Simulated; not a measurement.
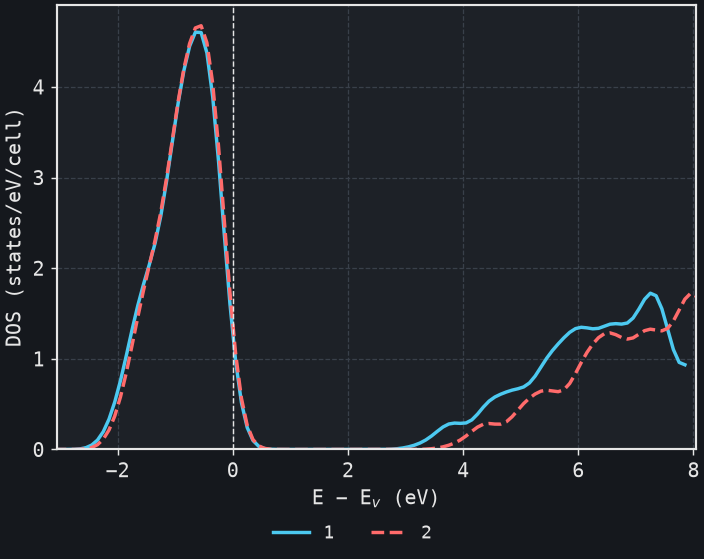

Total densities of states of rocksalt SrO, space group Fm-3m, 2 atoms in the primitive cell (cubic a = 5.133 Å), by two methods on the same cell. The DOS curves are built from the levels of the k mesh with Gaussians 0.55 eV wide, which also blur the band edges; ripples of that width can come from the mesh. Each is counted from its own valence-band top.

Which curve is which? The methods: PBEsol, r2SCAN.

Answer. 1 is PBEsol; 2 is r2SCAN. PBEsol gives a gap of 3.20 eV and r2SCAN gives a gap of 3.79 eV.

Settings. PBEsol: built-in PAW, no spin polarisation, no spin-orbit coupling, 9×9×9 k mesh, 420 eV cutoff, Fermi-Dirac smearing of 0.05 eV. r2SCAN: built-in PAW, no spin polarisation, no spin-orbit coupling, 9×9×9 k mesh, 500 eV cutoff, Fermi-Dirac smearing of 0.05 eV.

Gaps are the smallest over all k points computed. The k mesh misses the band edges, so the gap on the mesh is wider than the one along the path. The PAW data sets were made with another functional. LDA, GGA and most meta-GGA functionals understate gaps.

Wall times with 2 atoms in the input: PBEsol band structure, 1.3 s; r2SCAN band structure, 3.1 s. They ran on 2 threads of Arm Neoverse V2. This isn't a like-for-like benchmark. The hosts were shared, so the times are rough. The program was a development build.
